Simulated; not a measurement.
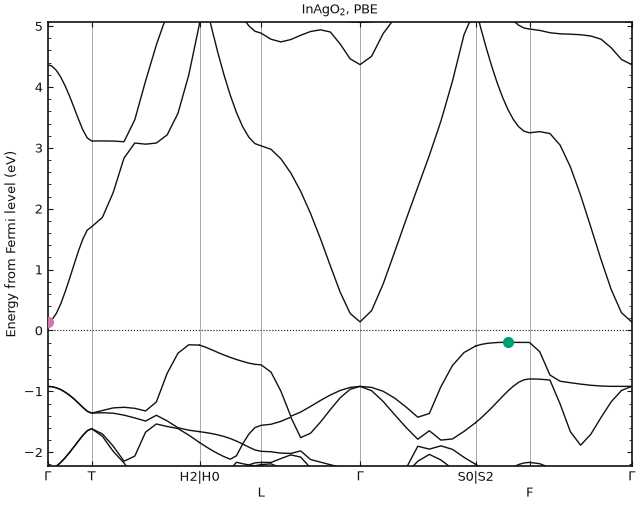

What does this figure show?

Band structure of InAgO$_{2}$, space group R-3m (No. 166), 4 atoms in the primitive cell, relaxed with r2SCAN (a = 3.284 Å, c = 18.951 Å (hexagonal axes)). Method: PBE, built-in PAW set, no spin polarisation, no spin-orbit coupling, 10×10×10 k mesh, 420 eV cutoff, Fermi-Dirac smearing of 0.02 eV. Energies are counted from the Fermi level.

The material is gapped. The gap along this path is 0.33 eV and indirect, from the valence-band top between S2 and F to the conduction-band bottom at Γ; the smallest direct gap is 1.06 eV, at Γ. The direct gaps are 1.06 eV at Γ, 3.60 eV at L and 3.45 eV at F.

LDA, GGA and most meta-GGA functionals understate gaps. The cell is at 5 GPa in this functional. In reduced coordinates of the cell that was run, L is (0.5, 0, 0) and F is (0.5, 0.5, 0).

Run time: the PBE band structure behind this (4 atoms in its input) took 20 s of wall time on 2 threads (processor not recorded). The program was a development build.
